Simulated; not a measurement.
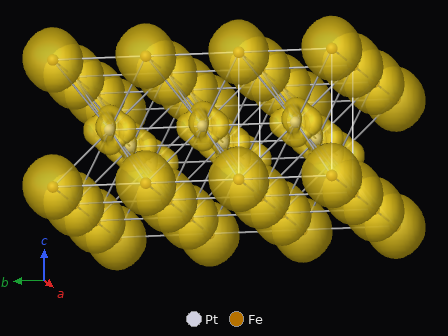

*FePt. Isosurface of the spin density at +0.15 e/Å³ (yellow), seen at an oblique angle. Sticks mark near contacts.*

Space group P4/mmm; spin-polarised.

All numbers below come from Kohn-Sham DFT of a periodic cell, r2SCAN, built-in PAW.

Where is the spin, and how is it ordered?

Answer. The largest spin moments sit on Fe: +3.3 μB in one cell of 2 atoms, with smaller moments on other sites: Pt (up to +0.43 μB): parallel main moments (a ferromagnetic arrangement) in this solution. The cell of the calculation (2 atoms) carries 3.6 μB of net spin moment.

Time and hardware: the r2SCAN cell relaxation behind this took 74 s (wall time) on 2 threads of Intel Xeon Platinum 8259CL (Skylake/Cascade Lake). Shared host; development build.
